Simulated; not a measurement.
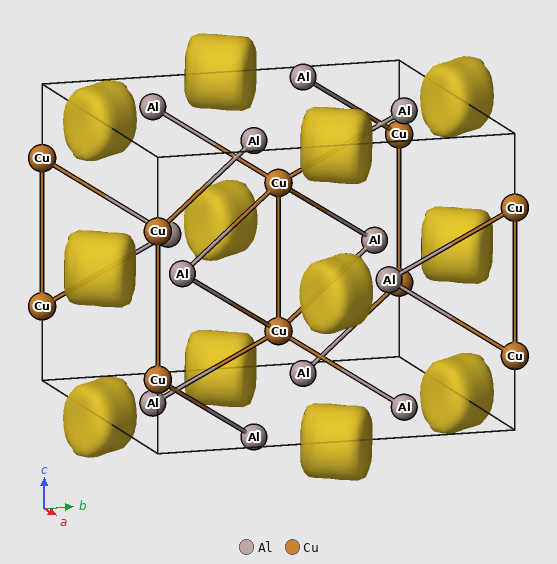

Al₂Cu. Isosurface of the ELF at 0.7 (yellow), seen slightly off an axis. Core shells and regions of very low density are left out. Sticks mark near contacts.

Space group Ibam; not relaxed (largest force 1.7 eV/Å); computed pressure about 5 GPa in this cell; computed without spin polarisation.

Method: DFT PBE, scalar-relativistic, plane waves, PAW.

Core electrons are frozen (PAW), and the valence fields are smoothed inside the atomic spheres.

What do the ELF domains correspond to?

Answer. The surface consists of four pockets between the atoms, centred on no nucleus (multi-centre or interstitial), counted in one cell of 12 atoms. Regions shared between cells count once.

Values along some short contacts:
Al–Cu (2.37 Å): the ELF peaks at about 0.65 between the atoms. Cu–Cu (2.44 Å): the ELF is about 0.25 at the midpoint (no shared electron pair shows on this line).

Does the calculation give a band gap?

Answer. It is metallic or semimetallic at this level of theory: no gap opens.

Time and hardware: the PBE single point behind this (6 atoms in its input) took 25 s of wall time on 2 threads of Arm Neoverse V2, with a peak memory of 0.75 GiB. The host was shared, so the time is rough. The program was a development build.
